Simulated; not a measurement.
# WS$_{3}$ (slab): what the fields show

Input

```
crystal:
  lattice:
    - [3.1595456682, 0.0, 0.0]
    - [-1.5797728341, 2.7362468131, 0.0]
    - [0.0, 0.0, 18.6521287165]
  atoms:
    - { symbol: S, position: [0.3333333333, 0.6666666667, 0.2144527341] }
    - { symbol: W, position: [0.6666666667, 0.3333333333, 0.2989505578] }
    - { symbol: S, position: [0.3333333333, 0.6666666667, 0.3834483895] }
    - { symbol: S, position: [0.3333333333, 1.1666666667, 0.4642969342], spin: 2.0 }
basis:
  ecutwfc: 420
kpoints:
  mp_grid: { grid: [9, 9, 1] }
hamiltonian:
  xc: pbe
  pseudopotentials: { kind: paw, paw: { folder: soft_1 } }
  dispersion: d3bj
scf:
  occupations: { method: gaussian, width: 0.05 }
output:
  forces: true
  eigenvalues: true
  populations: true
  write_density: true
  write_potential: true
  elf: true
  volumetric_format: npy
magnetization:
  spin_polarized: true
relax:
  adjacent_minimum: "off"
  f_tol: 0.025
  max_steps: 16
  constraints: [{ sites: [0, 1, 2] }, { sites: [3], fix: xy }]
efield:
  axis: 3
  dipole_correction: true
  ramp_width: 0.04
```

Run with:

```sh
dft run input.yaml --threads 1 --pin off --max-ram 3072MiB --backend cpu --events-out ev --progress --plain --runs-dir out
```

The fields are those of the relaxed geometry.

PAW files of the earlier set (soft_1); the program warned that a starting moment wasn't kept; spin-polarised.

These are results of DFT PBE+D3(BJ), scalar-relativistic, plane waves, PAW, not measurements.

The density is the valence pseudo-density of a PAW calculation; it isn't the true density close to the nuclei.

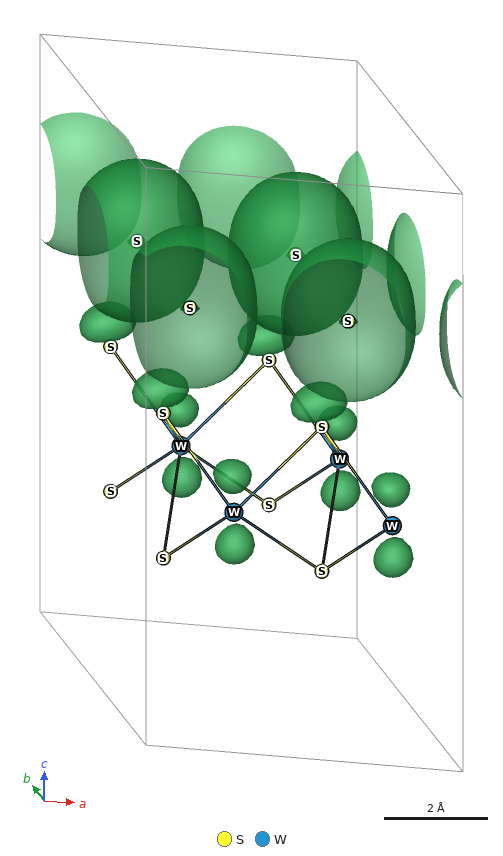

Figure 1. Isosurfaces of the spin density (up minus down) at +0.01 (green) and −0.01 e/Å³ (red), seen at an oblique angle. Sticks mark near contacts.

**Which atoms carry the moments, and with what signs?**

The largest spin moments sit on S: +0.6 μB in one cell of 4 atoms: a single local moment. The cell of the calculation (4 atoms) carries 0.7 μB of net spin moment.

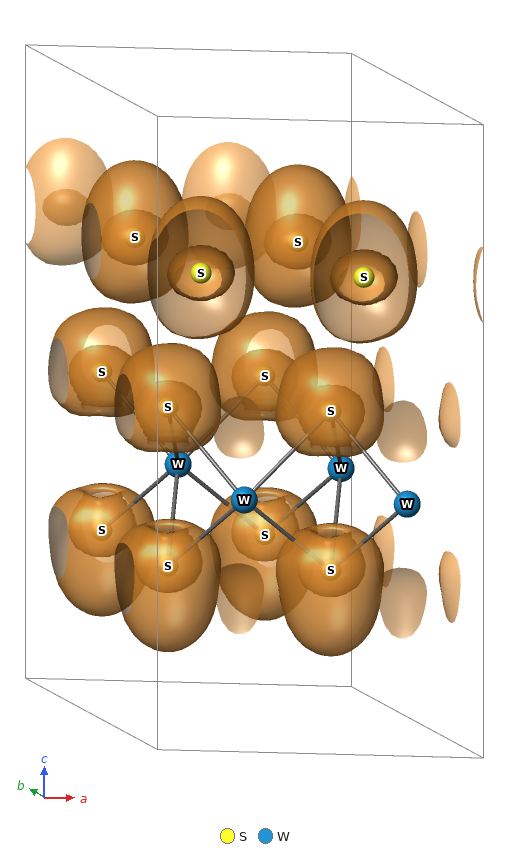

Figure 2. Isosurface of the ELF at 0.75 (orange), seen slightly off an axis. Only the valence region is drawn (cores and ρ < 0.01 e/Å³ removed). Sticks mark near contacts.

**Where are the electrons localised?**

The ELF exceeds this value in three regions wrapped around S (the valence shell of each), counted in one cell of 4 atoms. Counts are for one cell; the picture repeats the cell along the surface. Along the contacts the grid gives the following. W–S (2.41 Å): the ELF peaks at about 0.85 in the valence shell of S, 0.8 Å from its nucleus, and is about 0.50 at the midpoint.

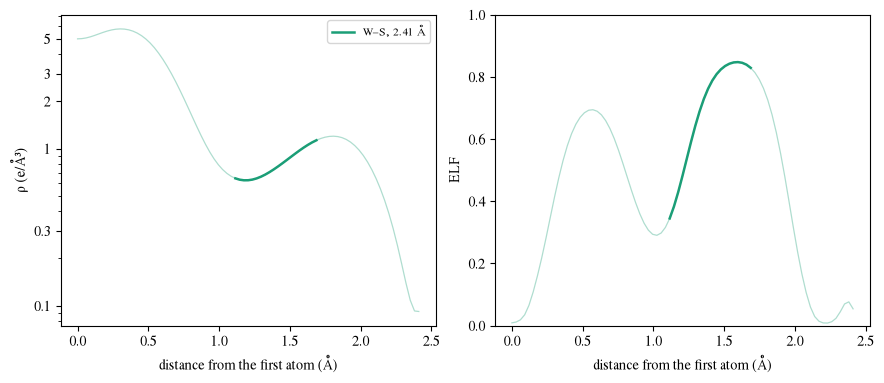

Figure 3. Valence charge density (pseudo) and electron localisation function along straight lines between neighbouring atoms. Thin, pale parts lie inside the atomic spheres.

**What can be read from the curves?**

W–S (2.41 Å): ρ at the midpoint is about 0.63 e/Å³; the ELF peaks at about 0.85 in the valence shell of S, 0.8 Å from its nucleus, and is about 0.50 at the midpoint.

**Does the calculation make it a metal, or give it a gap?**

It is metallic or semimetallic at this level of theory: no gap opens.

Cost: the PBE+D3(BJ) relaxation behind this (4 atoms in its input) took 2.6 min (wall time) on one thread of Intel Xeon 6975P-C (Granite Rapids), with a peak memory of 0.56 GiB. The host was shared, so the time is rough. The program was a development build.
